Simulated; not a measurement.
**Single-point calculation of MoS$_{2}$ (part 2 of 2)**

The same run, continued: MoS$_{2}$ (6 atoms in the cell); DFT LDA+U, scalar-relativistic, plane waves, PAW, Ueff = 2 eV on Mo atom 1 d; Ueff = 2 eV on Mo atom 2 d, spin-polarised; cutoff 420 eV, 7×7×2 k-mesh, Gaussian smearing of 0.05 eV, collinear spins. The structure derives from an entry of the Crystallography Open Database. It belongs to a series of runs on one base structure; here: random orbitals: random, high filling.

Geometry of the input (Å; fractional positions):
```
3.1610  0.0000  0.0000
-1.5805  2.7375  0.0000
0.0000  0.0000  12.2950
Mo 0.3333  0.6667  0.2500
Mo 0.6667  0.3333  0.7500
S  0.3333  0.6667  0.6275
S  0.6667  0.3333  0.1275
S  0.3333  0.6667  0.8725
S  0.6667  0.3333  0.3725
```

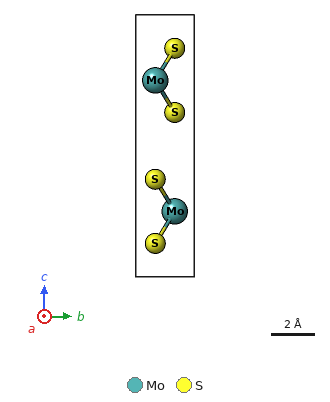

**Figure 1.** The input geometry (ball-and-stick view of the cell of the calculation, along the a axis).

### The program's output, continued
```
SCF iter   1: F=—  HF=-13163.270544 eV  |F-HF|=—  |Δ(HF+E_count)|=         —  Δρ=7.18e-2 (↑7.18e-2 ↓7.18e-2)  dr2=1.53e1  dr2_m=2.74e0  M=0.000 μB ∫|m|=1.234 μB  β_m=0.30  ethr=3.10e-3  ⟨swp⟩=6.9  Hψ=15720  notcnv=0
preconditioner: auto → Kerker (q_TF=auto, 2.421 Å⁻¹)  [metal: Δε(μ)=0.037 eV  Ē_g=9.396 eV  σ=0.050 eV  W_gap=0.40  n_scr=26 (ndim 8)  ℏωp=21.6 eV  f_vac=0.004  D(μ)=1.14/eV (n_scr^D=4)]
spin=Collinear: Kerker preconditioning applied to the charge; magnetization (m = ρ↑ − ρ↓) channel mixes plain (no charge-response kernel on spin).
SCF iter   2: F=—  HF=-13160.953326 eV  |F-HF|=—  |Δ(HF+E_count)|=    2.32e0  Δρ=4.54e-2 (↑4.54e-2 ↓4.54e-2)  dr2=3.77e0  dr2_m=1.32e0  M=0.000 μB ∫|m|=1.271 μB  β_m=0.30  ethr=3.10e-3  ⟨swp⟩=3.0  Hψ=7406  notcnv=0  defer=110
preconditioner: auto → Resta (q_TF=auto, 2.421 Å⁻¹)  ε∞=6.9  [insulator: Δε(μ)=0.368 eV  Ē_g=8.866 eV  σ=0.050 eV  W_gap=0.51  n_scr=26 (ndim 8)  ℏωp=21.6 eV  f_vac=0.005  D(μ)=1.02/eV (n_scr^D=4)  ε∞_Penn≈6.9]
spin=Collinear: Resta preconditioning applied to the charge; magnetization (m = ρ↑ − ρ↓) channel mixes plain (no charge-response kernel on spin).
SCF iter   3: F=—  HF=-13160.270092 eV  |F-HF|=—  |Δ(HF+E_count)|=   6.83e-1  Δρ=2.70e-2 (↑2.70e-2 ↓2.70e-2)  dr2=4.29e-1  dr2_m=6.26e-1  M=-0.000 μB ∫|m|=1.302 μB  β_m=0.30  ethr=3.10e-3  ⟨swp⟩=3.1  Hψ=6539  notcnv=0  defer=132
SCF iter   4: F=—  HF=-13160.355485 eV  |F-HF|=—  |Δ(HF+E_count)|=   8.54e-2  Δρ=2.05e-2 (↑2.05e-2 ↓2.05e-2)  dr2=3.75e-1  dr2_m=3.63e-1  M=0.000 μB ∫|m|=1.149 μB  β_m=0.30  ethr=8.25e-4  ⟨swp⟩=3.3  Hψ=6241  notcnv=0  defer=166
SCF iter   5: F=—  HF=-13160.347186 eV  |F-HF|=—  |Δ(HF+E_count)|=   8.30e-3  Δρ=1.38e-2 (↑1.38e-2 ↓1.38e-2)  dr2=1.08e-2  dr2_m=1.84e-1  M=0.000 μB ∫|m|=1.118 μB  β_m=0.30  ethr=7.21e-4  ⟨swp⟩=2.4  Hψ=5579  notcnv=0  defer=170
SCF iter   6: F=—  HF=-13160.377263 eV  |F-HF|=—  |Δ(HF+E_count)|=   3.01e-2  Δρ=1.02e-2 (↑1.02e-2 ↓1.02e-2)  dr2=8.01e-3  dr2_m=1.01e-1  M=0.000 μB ∫|m|=1.057 μB  β_m=0.30  ethr=2.07e-5  ⟨swp⟩=2.0  Hψ=6442  notcnv=0  defer=192
Mixer restart at iter 6: flushing history
SCF iter   7: F=—  HF=-13162.396498 eV  |F-HF|=—  |Δ(HF+E_count)|=         —  Δρ=8.85e-3 (↑8.85e-3 ↓8.85e-3)  dr2=7.82e-2  dr2_m=6.86e-2  M=-0.000 μB ∫|m|=0.870 μB  β_m=0.30  ethr=1.54e-5  ⟨swp⟩=3.2  Hψ=6966  notcnv=0  defer=192
Mixer restart at iter 7: flushing history
spin-set hold released at iteration 7 (site moments contracting): the magnetisation degrees of freedom join the quasi-Newton model from the next iteration; the mixer history was flushed
SCF iter   8: F=—  HF=-13163.484225 eV  |F-HF|=—  |Δ(HF+E_count)|=    1.09e0  Δρ=7.73e-3 (↑7.73e-3 ↓7.73e-3)  dr2=7.42e-2  dr2_m=4.99e-2  M=0.000 μB ∫|m|=0.706 μB  β_m=0.65  ethr=1.54e-5  ⟨swp⟩=2.1  Hψ=6012  notcnv=0  defer=222
SCF iter   9: F=—  HF=-13164.728143 eV  |F-HF|=—  |Δ(HF+E_count)|=    1.24e0  Δρ=3.58e-3 (↑3.58e-3 ↓3.58e-3)  dr2=2.73e-2  dr2_m=7.77e-3  M=0.000 μB ∫|m|=0.147 μB  β_m=0.74  ethr=1.54e-5  ⟨swp⟩=3.7  Hψ=8676  notcnv=0  defer=228
SCF iter  10: F=—  HF=-13164.732810 eV  |F-HF|=—  |Δ(HF+E_count)|=   4.67e-3  Δρ=1.79e-3 (↑1.79e-3 ↓1.79e-3)  dr2=6.15e-3  dr2_m=2.42e-3  M=0.000 μB ∫|m|=0.093 μB  β_m=0.82  ethr=1.54e-5  ⟨swp⟩=2.0  Hψ=7046  notcnv=0  defer=236
SCF iter  11: F=—  HF=-13164.734733 eV  |F-HF|=—  |Δ(HF+E_count)|=   1.92e-3  Δρ=7.34e-4 (↑7.34e-4 ↓7.34e-4)  dr2=6.88e-4  dr2_m=4.41e-4  M=0.000 μB ∫|m|=0.040 μB  β_m=0.91  ethr=1.18e-5  ⟨swp⟩=2.0  Hψ=4186  notcnv=0  defer=236
SCF iter  12: F=—  HF=-13164.735219 eV  |F-HF|=—  |Δ(HF+E_count)|=   4.86e-4  Δρ=1.92e-4 (↑1.91e-4 ↓1.92e-4)  dr2=2.39e-4  dr2_m=2.50e-5  M=0.000 μB ∫|m|=0.010 μB  β_m=0.78  ethr=1.32e-6  ⟨swp⟩=2.1  Hψ=4674  notcnv=0  defer=236
SCF iter  13: F=—  HF=-13164.735227 eV  |F-HF|=—  |Δ(HF+E_count)|=   8.47e-6  Δρ=2.78e-5 (↑2.78e-5 ↓2.78e-5)  dr2=1.60e-6  dr2_m=5.71e-7  M=0.000 μB ∫|m|=0.001 μB  β_m=0.84  ethr=4.60e-7  ⟨swp⟩=2.0  Hψ=4091  notcnv=0  defer=236
SCF iter  14: F=—  HF=-13164.735233 eV  |F-HF|=—  |Δ(HF+E_count)|=   5.21e-6  Δρ=6.62e-6 (↑6.60e-6 ↓6.62e-6)  dr2=1.88e-7  dr2_m=2.32e-8  M=0.000 μB ∫|m|=0.000 μB  β_m=0.92  ethr=3.08e-9  ⟨swp⟩=2.0  Hψ=5248  notcnv=0  defer=238
iter 15 did not close the SCF: its close was put off for a magnetic moment that had not settled (scf_convergence_deferred on its scf_iter line)
SCF iter  15: F=-13164.735233 eV  HF=-13164.735233 eV  |F-HF|=4.01e-9  |Δ(HF+E_count)|=   4.50e-8  Δρ=1.13e-6 (↑1.13e-6 ↓1.12e-6)  dr2=1.15e-8  dr2_m=2.12e-10  M=0.000 μB ∫|m|=0.000 μB  β_m=0.96  ethr=1.92e-10  ⟨swp⟩=15.0  Hψ=22703  notcnv=0
SCF iter  16: F=-13164.735233 eV  HF=-13164.735233 eV  |F-HF|=1.60e-10  |Δ(HF+E_count)|=   1.40e-9  Δρ=3.25e-7 (↑3.25e-7 ↓2.80e-7)  dr2=5.97e-10  dr2_m=2.33e-11  M=0.000 μB ∫|m|=0.000 μB  ethr=2.21e-11  ⟨swp⟩=5.9  Hψ=17836  notcnv=0
WARN: the starting moments were not kept: the SCF closed with an absolute magnetisation of 9.8e-6 μB, where they sum to 4 μB in size (2 sites). That is at most 0.1 of that sum. Measured as dr2_m measures the in/out step, that magnetisation stands 7.1e-12 eV from none, at or under the dr2_threshold of 1.0e-7 eV: it is no larger than a step whose dr2_m would equal this threshold. The system may hold no moment; this SCF shows only that its start led to no more than that. To try another start: raise the starting moments (crystal.atoms[].spin, magnetization.per_species, magnetization.initial_magnetization, or on a non-collinear deck that types none of these the spinor_matrix: blocks that start its atoms; where the total moment is fixed, keep their sum and leave initial_magnetization as it is; typed ones take the place of any that the run laid by itself, positive ones on a crystal's lanthanoids without a Hubbard term where scf.initial_density.shell_occupations: [] is typed) or, if the notice of its spin-set hold's release reads "site moments contracting" or "site moments show no strong build", lengthen the hold (scf.mixing.spin_hold: { on: { confirm: 4 } }). Each may lead to a state that holds a moment. A second SCF, from the converged charge density, with the starting moments and any scf.initial_density.shell_occupations laid on it anew, would have followed, and was not run: the deck does not ask for one (magnetization.retry_lost_moments is false, the default). To let it run, set magnetization.retry_lost_moments: true and run the deck again, where that key's refused combinations let it; where memory then withholds it, that run's warning says so.
WARN: hamiltonian.hubbard: on 4 of 4 specified blocks the occupation matrix of this SCF's result fails the test of the specified filling. At site 0 ↑ (sites count from 0 in the list of atoms of the cell that this SCF solves) the least filled combination of the orbitals specified full has occupation 0.512, and the fullest combination of the orbitals specified empty has occupation 0.537; the filling counts as kept where the first is at least 0.75 and exceeds the second by more than 0.25. The same holds at site 0 ↓, site 1 ↑, site 1 ↓. The state of this SCF's result may not hold the specified filling, though these bounds can also misjudge a state that does. This warning does not say which state is lower in energy, or whether the specified filling is a self-consistent state at all; see hamiltonian.hubbard.sites[].starting_ns, Limitations, and scf.initial_density.shell_occupations in the input reference
SCF 1 converged in 16 iterations: F = -13164.735233 eV  dr2 = 5.97e-10
  greatest PAW one-centre occupation: 0.999 electrons in one spin orbital (limit 2), on the Mo atom at site 1 (counted from 0), in its partial waves of l = 0
SCF converged after 16 iterations
Magnetization: 0.0000 μB (26.0000 up, 26.0000 down)
Absolute magnetization: 0.0000 μB (∫|ρ↑−ρ↓|, with the PAW one-centre terms)
Spin contamination: 0.0000 ħ² per cell (⟨S²⟩ above its minimum at these occupations)
Per-site moments (μB) at R_I (Å): [(-1.9398657119342613e-6, 0.9760741621119455), (1.9397885505888452e-6, 0.9760741621119459), (-9.343120246313051e-7, 0.9760741621119459), (8.568567519035371e-7, 0.9760741621119455), (-8.574315160170506e-7, 0.9760741621119459), (9.345353343611069e-7, 0.9760741621119455)]
Free energy (F): -13164.735233 eV
Harris-Foulkes:  -13164.735233 eV  (|F-HF|=1.60e-10)
Internal energy: -13164.735233 eV  (E = F + TS)
E sigma→0 (E₀):  -13164.735233 eV
Fermi energy:    11.311182 eV
--- Per-component energies (eV) ---
  E_band       = -322.298336
  E_kinetic    = 1320.645774
  E_local      = -4096.558866  (includes V_loc(G=0)·N_el)
  E_nonlocal   = 413.064766
  E_hartree    = 1585.682450
  E_xc         = -753.978464
  E_vxc        = -813.589067  (∫ρ·V_xc dr)
  E_hubbard    = 4.949925  (on-site DFT+U / exact-exchange correction)
  E_vhub       = -0.575076  (the Hubbard potential's part of the band-sum identity)
  E_paw        = -8453.987977  (= ΣΔE_a)
  E_vpaw       = -316.650312  (= ΣTr[D̂ρ^β])
  E_aug_tail   = 0.000033  (compensation charges beyond the density's cutoff)
  E_ewald      = -3186.111296
  E_core_change = 1.558423  (= ΣΔE_core)
  E_smearing   = -0.000000  (= −TS)
  E_closure    = -0.000000  (closes the sum)
  Σ components = -13164.735233   (vs F -13164.735233, Δ=0.00e0)
--- Specified on-site occupations, and those of the state reported ---
  electrons in the specified blocks: 4.2000 specified, 10.4749 found
  site 0 (l=d) ↓: largest change of an orbital's occupation 0.5753; electrons 0.1000 specified, 2.6187 found; spectral distance 1.1307
  site 1 (l=d) ↑: largest change of an orbital's occupation 0.5753; electrons 0.1000 specified, 2.6187 found; spectral distance 1.1307
  site 0 (l=d) ↑: largest change of an orbital's occupation 0.5180; electrons 2.0000 specified, 2.6187 found; spectral distance 1.0063
  site 1 (l=d) ↓: largest change of an orbital's occupation 0.5180; electrons 2.0000 specified, 2.6187 found; spectral distance 1.0063
--- Forces (eV/Å), atoms counted from 1 ---
  atom   1  Mo     0.00000030     0.00000030     0.00000988
  atom   2  Mo    -0.00000032    -0.00000032    -0.00000965
  atom   3  S      0.00000010    -0.00000000    -0.73898649
  atom   4  S      0.00000018    -0.00000008    -0.73899052
  atom   5  S     -0.00000018     0.00000008     0.73899172
  atom   6  S     -0.00000010     0.00000001     0.73898512
  max |Σ_I F_I| component: 6.85e-8 eV/Å
--- Stress (GPa, compression-positive) ---
       -1.307350       0.000006       0.000000
        0.000006      -1.307345      -0.000000
       -0.000000      -0.000000       5.558399
  P = ⅓ Tr σ = 0.9812 GPa (9.812 kbar)
--- Band table (eV; the first three rows and the last of 100) ---
  k-point 0 ↑: bands = ["-50.5684", "-50.5683", "-24.7995", "-24.7994", "-24.5833", "-24.5833", "-24.5833", "-24.5833", "-4.3442", "-4.1320", "-2.8861", "-2.5029", "3.6736", "4.5895", "7.0804", "7.0804", "7.0895", "7.0895", "7.4169", "8.3631", "8.3631", "8.3994", "8.3994", "9.6387", "9.6481", "10.8521", "12.9232", "12.9232", "12.9373", "12.9373", "13.2250", "13.2250", "13.3747", "13.3747"]
  k-point 1 ↑: bands = ["-50.5683", "-50.5683", "-24.7994", "-24.7994", "-24.5833", "-24.5833", "-24.5833", "-24.5833", "-4.2493", "-4.2493", "-2.6861", "-2.6861", "4.0749", "4.0749", "7.0849", "7.0849", "7.0849", "7.0849", "8.2659", "8.2659", "8.3812", "8.3812", "8.3812", "8.3812", "10.5711", "10.5711", "12.9267", "12.9267", "12.9267", "12.9267", "13.3030", "13.3030", "13.3030", "13.3030"]
  k-point 2 ↑: bands = ["-50.5601", "-50.5600", "-24.7831", "-24.7830", "-24.6650", "-24.6650", "-24.6017", "-24.6017", "-4.0320", "-3.8237", "-2.7573", "-2.4102", "4.0013", "4.8912", "6.5118", "6.5482", "6.7462", "7.4064", "7.4271", "7.5129", "7.9186", "7.9642", "8.6979", "9.6057", "9.7836", "10.2252", "12.5359", "12.6799", "12.8601", "12.8779", "13.0107", "13.0497", "13.4054", "13.4956"]
  k-point 49 ↓: bands = ["-50.5303", "-50.5303", "-24.9204", "-24.9204", "-24.7231", "-24.7231", "-24.7028", "-24.7028", "-2.6065", "-2.6065", "-2.0965", "-2.0965", "4.5062", "4.5062", "5.3636", "5.3636", "6.0843", "6.0843", "6.8057", "6.8057", "7.7873", "7.7873", "8.7044", "8.7044", "9.1994", "9.1994", "12.2433", "12.2433", "12.6001", "12.6001", "13.5175", "13.5176", "14.7639", "14.7639"]
Occupation matrices written to [file]
--- Löwdin populations: 6 sites ---
  site symbol       q [e]    m [muB]
     0     Mo     13.7372    -0.0000
     1     Mo     13.7372     0.0000
     2      S      6.0272    -0.0000
     3      S      6.0272     0.0000
     4      S      6.0272    -0.0000
     5      S      6.0272     0.0000
  spilling = 0.008019 (of n_electrons = 52.000000)
--- Occupation matrices: 2 shells (run DFT+U table (all-electron-ortho-atomic); ε = 5.34e-4) ---
  Mo0 d_4D: site group D3h (-6m2)
  Mo0 d_4D up     Tr n = 2.6187  λ = 0.477 0.477 0.535 0.535 0.595  [2× xz 0.50 E''(1.00) | 2× x2-y2 0.50 E'(1.00) | z2 1.00 A1'(1.00)]
  Mo0 d_4D dn     Tr n = 2.6187  λ = 0.477 0.477 0.535 0.535 0.595  [2× xz 0.50 E''(1.00) | 2× x2-y2 0.50 E'(1.00) | z2 1.00 A1'(1.00)]
  specified occupation → Mo0 d_4D up: matrix, ‖Δ‖_F = 1.0715, Tr Δ = -0.6187, displaced = 1.1950, d_λ = 1.0063; orbital distance = 1.3096
  specified occupation → Mo0 d_4D dn: matrix, ‖Δ‖_F = 1.1307, Tr Δ = -2.5187, displaced = 1.2594, d_λ = 1.1307; orbital distance = 0.0000
  Mo1 d_4D: site group D3h (-6m2)
  Mo1 d_4D up     Tr n = 2.6187  λ = 0.477 0.477 0.535 0.535 0.595  [2× xz 0.50 E''(1.00) | 2× x2-y2 0.50 E'(1.00) | z2 1.00 A1'(1.00)]
  Mo1 d_4D dn     Tr n = 2.6187  λ = 0.477 0.477 0.535 0.535 0.595  [2× xz 0.50 E''(1.00) | 2× x2-y2 0.50 E'(1.00) | z2 1.00 A1'(1.00)]
  specified occupation → Mo1 d_4D up: matrix, ‖Δ‖_F = 1.1307, Tr Δ = -2.5187, displaced = 1.2594, d_λ = 1.1307; orbital distance = 0.0000
  specified occupation → Mo1 d_4D dn: matrix, ‖Δ‖_F = 1.0715, Tr Δ = -0.6187, displaced = 1.1950, d_λ = 1.0063; orbital distance = 1.3096
  Tr n, λ and their labels are of the run-group-symmetrised matrices; stabiliser: 48 of 48 elements of G0×{1,Θ} (closed), max defect 2.5e-6 at τ = 1.1e-4
```

### Results in brief

```csv
quantity,value
outcome,converged
space group (tolerance 0.01 Å),P6₃/mmc (194)
electrons treated,52
free energy,−13164.7352 eV
Fermi energy,11.311 eV
gap on the k-point mesh,0.92 eV
net moment of the cell,0.00 μB
integrated absolute moment,0.00 μB
pressure,0.98 GPa
largest force (length of the vector),0.739 eV/Å
hardware,"4 threads of Intel Xeon (Sapphire Rapids), 16 GiB of memory available, shared host"
wall time,16 s (CPU time 59 s)
peak memory,0.69 GiB
```

Warnings of the run: starting moments were lost or changed; the typed occupations were not kept; the occupation matrices lower the symmetry.
